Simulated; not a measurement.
System: AlN, space group P6_3mc (No. 186).

Structure:
```
CELL_PARAMETERS angstrom
-3.10667 0.00000 0.00000
0.00000 5.38090 0.00000
1.55333 -2.69045 -4.97840
ATOMIC_POSITIONS crystal
Al 0.99915 0.33249 0.99831
Al 0.49915 0.83249 0.99831
Al 0.24915 0.91582 0.49831
Al 0.74915 0.41582 0.49831
N 0.80835 0.14168 0.61669
N 0.30835 0.64168 0.61669
N 0.05835 0.72501 0.11669
N 0.55835 0.22501 0.11669
```

Displacement pattern for amplitude 1 (x, y, z for each atom, in the order of the cell):
| atom | x | y | z |
| --- | --- | --- | --- |
| Al1 | 0.00 | −0.01 | 0.05 |
| Al2 | 0.00 | 0.01 | −0.05 |
| Al3 | 0.00 | 0.08 | −0.02 |
| Al4 | 0.00 | −0.08 | 0.02 |
| N5 | 0.00 | 1.00 | 0.00 |
| N6 | 0.00 | −1.00 | 0.00 |
| N7 | 0.00 | −0.02 | 0.51 |
| N8 | 0.00 | 0.02 | −0.51 |

How it was computed, with an electronic-structure code: a normal mode of the cell frozen into a crystal at growing amplitude, by plane-wave density functional theory with PAW datasets, free energies less that of the undisturbed cell; scalar-relativistic. Level: r2SCAN, no spin polarisation.

- wave cutoff: 500 eV
- k mesh: 8×8×8
- occupations: Gaussian
- smearing width: 0.05 eV
- k shift: (0, 0, 0) (mesh steps)
- start: relaxed

The points at mode amplitude −0.225, −0.075, 0.15 and 0.3 follow from computed ones by symmetry.

Describe the result: the energy change and force along the mode against mode amplitude. The mode amplitude takes the values −0.3000, −0.2250, −0.1500, −0.0750, 0.0000, 0.0750, 0.1500, 0.1875, 0.2250, 0.2625, 0.3000 Å.

The energy rises on both sides of the starting structure, which is therefore the lowest of these points. The energy change is 3441.8 meV/cell at mode amplitude −0.3000 Å and 3441.8 meV/cell at 0.3000 Å; the lowest computed point is at mode amplitude 0.0000 Å (0.0 meV/cell). The force along the mode falls from 24.2 eV/Å at mode amplitude −0.3000 Å to −24.2 eV/Å at 0.3000 Å, and changes sign near 0.000 Å. The harmonic force constant k (E = k x²/2 near the start) is 72.4 eV/Å².

```tsv
mode amplitude, largest move (Å)	energy change (meV/cell)	force along the mode (eV/Å)
-0.3000	3441.8	24.2
-0.2250	1890.2	17.3
-0.1500	826.0	11.2
-0.0750	204.4	5.5
0.0000	0.0	0.0
0.0750	204.4	-5.5
0.1500	826.0	-11.2
0.1875	1300.5	-14.2
0.2250	1890.2	-17.3
0.2625	2601.4	-20.7
0.3000	3441.8	-24.2
```

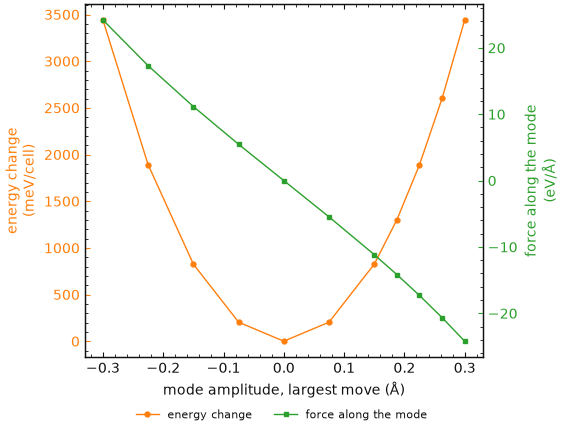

Run times: 7 of the runs behind this (r2SCAN single point; inputs of 8 atoms) took 26 to 38 s of wall time each (median 33 s), on 2 threads of Arm Neoverse V2. Launch command: `dft run input.yaml --threads 2 --pin off --max-ram 5120MiB --backend cpu --events-out ev --progress --plain --runs-dir out`. The hosts were shared, so the times are rough. The program was a development build.
